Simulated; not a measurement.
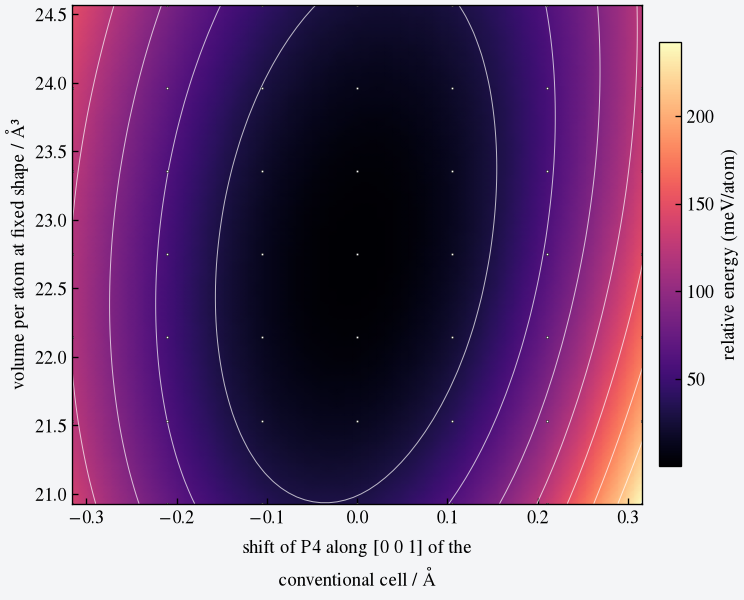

CaCd₂P₂ (P-3m1, No. 164; 5 atoms in the cell). 
- The energy is mapped over a free internal coordinate and the cell.
- Coordinates scanned: (1) shift of P4 along [0 0 1] of the conventional cell, Cartesian (0 0 1), its symmetry partners moved as symmetry demands (measured in the relaxed cell); (2) volume per atom at fixed shape.
- Nothing is relaxed (all other coordinates fixed).
- Grid: 7 × 7 points.
- Points are written as (first, second).
- Energies are in meV/atom, from the lowest grid point.
- The calculation used DFT PBE, scalar-relativistic, plane waves, PAW. Settings: cutoff 420 eV, k-mesh 9×9×4 in the order of the run's cell vectors, gaussian smearing 0.05 eV, no spin polarisation.

The picture shows a smooth colour map with a few white contour lines, dots at the grid points. Between grid points the surface is interpolated.

The lowest grid point is at (0.000 Å, 22.75 Å³). No other kind of well shows on this grid. The highest grid point, (0.316 Å, 20.93 Å³), lies 242 meV/atom above the lowest. Round the minimum the valley is somewhat tilted: raising the first coordinate shifts the best value of volume per atom at fixed shape upwards (coupling k₁₂/√(k₁₁k₂₂) about −0.2).

The level of theory is changed to DFT LDA, scalar-relativistic, plane waves, PAW; with it change the cell, relaxed at the new level (first cell vector 4.199 Å, before 4.312 Å); the new grid has 7 × 7 points, laid about the new relaxed structure.

Question: How does the landscape change?

Answer: The minimum (interpolated where it lies between grid points) moves from (0.000 Å, 22.75 Å³) to (0.000 Å, 20.87 Å³). The curvature at the minimum changes from about 13 to 15 eV/Å² along the first coordinate and from about 0.084 to 0.11 eV/(Å³)² along volume per atom at fixed shape (per cell).

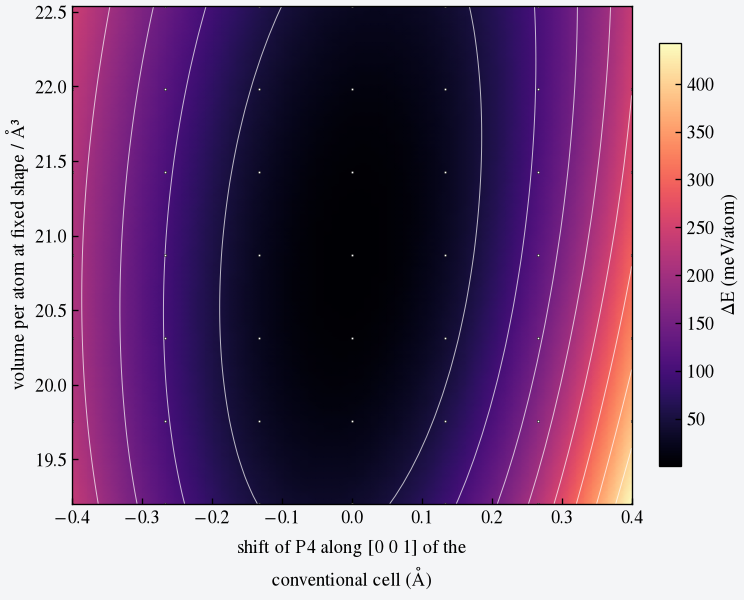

The map after the change, on a colour scale of its own. The picture shows a smooth colour map with a few white contour lines, dots at the grid points. Between grid points the surface is interpolated.

Time and hardware: of two timed runs behind this (inputs of 5 atoms), the shorter took 4.7 min of wall time and the longer 17 min, on one thread of Arm Neoverse N1 or Intel Xeon Platinum 8375C (Ice Lake). Launch command: `dft run input.yaml --threads 1 --pin off --max-ram 2048MiB --backend cpu --events-out ev --progress --plain --runs-dir out`. The hosts were shared, so the times are rough. The program was a development build.
